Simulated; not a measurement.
This input was run:

```
crystal:
  lattice:
    - [4.03096575, 0.0, 0.0]
    - [0.0, 4.03096575, 0.0]
    - [0.0, 0.0, 4.03096575]
  atoms:
    - { symbol: Ba, position: [0.0, 0.0, 0.0] }
    - { symbol: O, position: [0.5, 0.5, 0.0] }
    - { symbol: O, position: [0.0, 0.5, 0.5] }
    - { symbol: O, position: [0.5, 0.0, 0.5] }
    - { symbol: Ti, position: [0.5, 0.5, 0.5] }
  symmetry: { tolerance: 0.0003 }
kpoints:
  mp_grid: { grid: [6, 6, 6], shift: [0, 0, 0] }
  band_path:
    path:
      - [0.0, 0.0, 0.0]
      - [0.0, 0.5, 0.0]
      - [0.5, 0.5, 0.0]
      - [0.0, 0.0, 0.0]
      - [0.5, 0.5, 0.5]
      - [0.0, 0.5, 0.0]
      - [0.5, 0.5, 0.5]
      - [0.5, 0.5, 0.0]
    npoints: 8
magnetization:
  spin_polarized: false
scf:
  occupations: { method: gaussian, width: 0.0863 }
  lower_state_search: "off"
  max_iter: 200
hamiltonian:
  pseudopotentials: { kind: paw }
  xc: pbe
basis:
  ecutwfc: 420
  fft_grid_basis: typed
output:
  forces: true
  stress: true
  eigenvalues: true
  bader: true
  populations: true
  elf: true
  write_potential: true
  volumetric_format: npy
  dos:
    e_range: [-12, 8]
    de: 0.05
    projected: { site_lists: { Ba: [Ba], O: [O], Ti: [Ti] } }
checkpoint:
  read: saved_state
```

What will the band structure and density of states look like? The path is Γ–X–M–Γ–R–X–R–M.

The material is gapped. The gap along this path is 1.76 eV and indirect, from the valence-band top at R to the conduction-band bottom at Γ; the smallest direct gap is 1.89 eV, at Γ. Three bands meet at the valence-band top at R: it is triply degenerate (spin aside). The direct gaps are 3.49 eV at M, 2.56 eV at X and 1.89 eV at Γ. By projected weight, the top eV of the valence band is O 2p almost alone; the bottom eV of the conduction band is Ti 3d (90 %). The gap is of charge-transfer type, from anion p to metal d states.

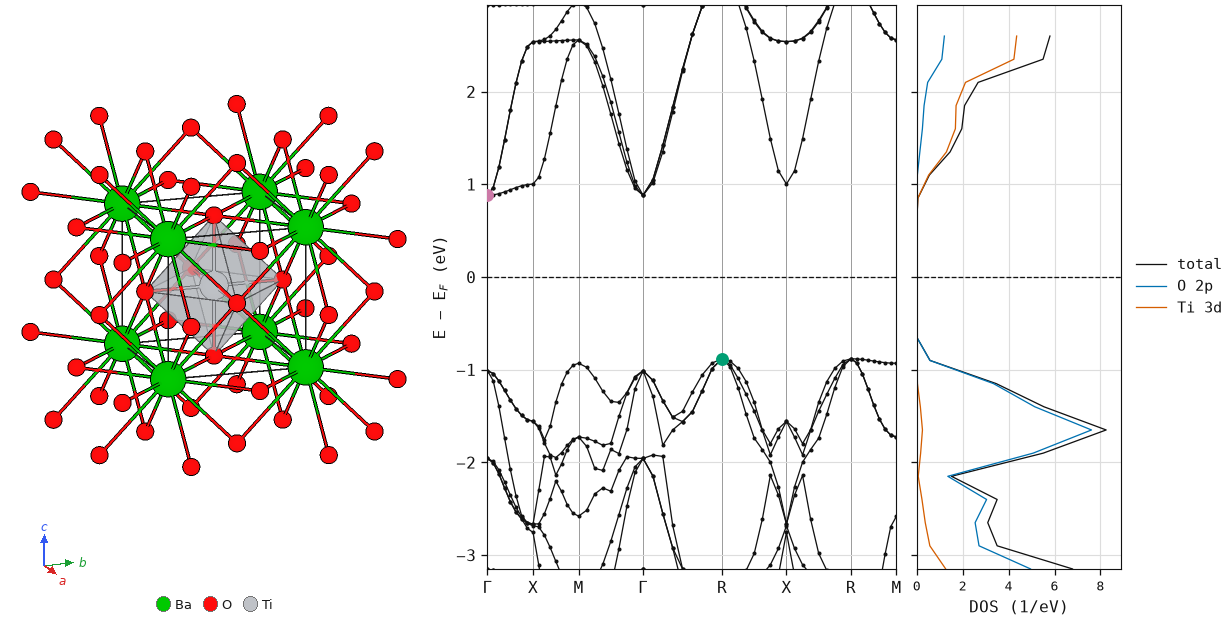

Band structure and density of states, beside the structure. Energies are counted from the Fermi level. The path runs straight from each named point to the next. The partial curves are projected on Löwdin-orthogonalised atomic shells.

(Drawn from a calculation with the program.)

Time and hardware: the run behind this (5 atoms in its input) needed 33 s (wall time) on one thread (processor not recorded). The program was a development build.
